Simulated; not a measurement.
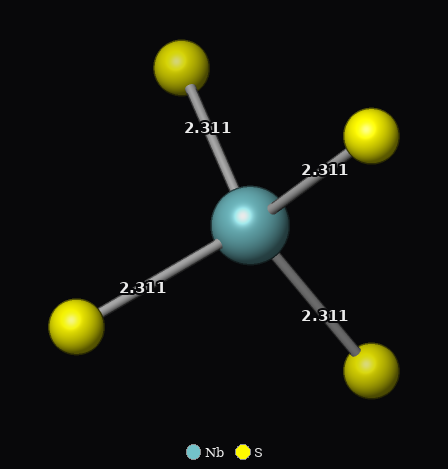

The surroundings of site Nb1 (at 0.000, 0.000, 0.000) in TaNbCu$_{6}$S$_{8}$ (P-4m2, No. 115), with bond lengths in Å.

Origin of the cell: coordinates from a relaxation with DFT, r2SCAN, plane waves, PAW.

```
CELL_PARAMETERS angstrom
7.76277 0.00000 0.00000
0.00000 7.76277 0.00000
0.00000 0.00000 5.48887
ATOMIC_POSITIONS crystal
Ta 0.50000 0.50000 0.00000
Nb 0.00000 0.00000 0.00000
Cu 0.24948 0.75052 0.00000
Cu 0.75052 0.24948 0.00000
Cu 0.24948 0.24948 0.00000
Cu 0.75052 0.75052 0.00000
Cu 0.00000 0.00000 0.50000
Cu 0.50000 0.50000 0.50000
S 0.50000 0.25744 0.75752
S 0.00000 0.75697 0.75689
S 0.50000 0.74256 0.75752
S 0.00000 0.24303 0.75689
S 0.75697 0.00000 0.24311
S 0.25744 0.50000 0.24248
S 0.24303 0.00000 0.24311
S 0.74256 0.50000 0.24248
```

Bond valence s = exp((R0 − d)/b), R0 fitted to published crystal structures with b = 0.37 Å; R0 in Å: Nb5+–S 2.353.

### Calculate the bond-valence sum of Nb1 from the bonds drawn.

4 × 1.120 = 4.48 v.u., against a formal valence of 5: underbonded (bonds long for this ion) by 0.52.

Further R0 (Å): Ta5+–S 2.369; Cu+–S 1.861.

### And over the whole structure?

```
site              x, y, z  formal valence  bond-valence sum  difference
 Ta1  0.500, 0.500, 0.000              +5              4.78       -0.22
 Nb1  0.000, 0.000, 0.000              +5              4.51       -0.49
 Cu1  0.249, 0.751, 0.000              +1              1.06        0.06
 Cu2  0.000, 0.000, 0.500              +1              1.06        0.06
 Cu3  0.500, 0.500, 0.500              +1              1.06        0.06
  S1  0.500, 0.257, 0.758              −2              1.99       -0.01
  S2  0.000, 0.757, 0.757              −2              1.93       -0.07
```

These sums include all anions within 5 Å. The global instability index (root mean square of the differences over all atoms) is 0.14 v.u.: moderate strain, common in real structures.

The r2SCAN relaxation behind this (16 atoms in its input) took 50 s on one NVIDIA H100 GPU, with 2 threads of AMD EPYC 7R13 (Zen 3). The host was shared, so the time is rough. The program was a development build.
